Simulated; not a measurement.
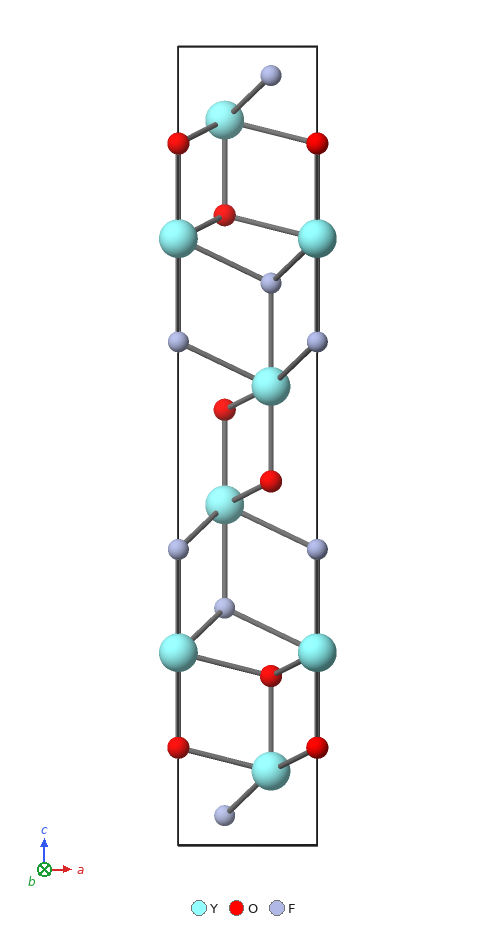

An orthographic ball-and-stick view of the structure, along the b axis. Atoms at the boundary of the drawn cell (a repeat of the simulation cell) (the box) are drawn once for each face, edge or corner they touch.

Unit-cell dimensions: a = 3.82 Å, b = 3.88 Å, c = 19.11 Å, α = 90.00°, β = 90.00°, γ = 119.51°.

Sticks mark F–Y up to 3.10 Å, O–Y up to 2.87 Å (cut-off distances).

The composition is YOF.

**To which atoms is each O bonded?**

Each O has four Y in a distorted tetrahedral arrangement at about 2.3 Å.

**Does the bonding give isolated units, chains, sheets or a framework?**

The bonds build a three-dimensional framework.

Origin of the cell: a structure as deposited in the Crystallography Open Database. The cell was then strained or its atoms displaced on purpose. It was run through an electronic-structure code as a DFT input.

Timing: the PBE single point behind this (6 atoms in its input) took 3.4 s (wall time) on one thread of AMD EPYC 9R45 (Zen 5), with a peak memory of 0.49 GiB. The host was shared, and the program was a development build.
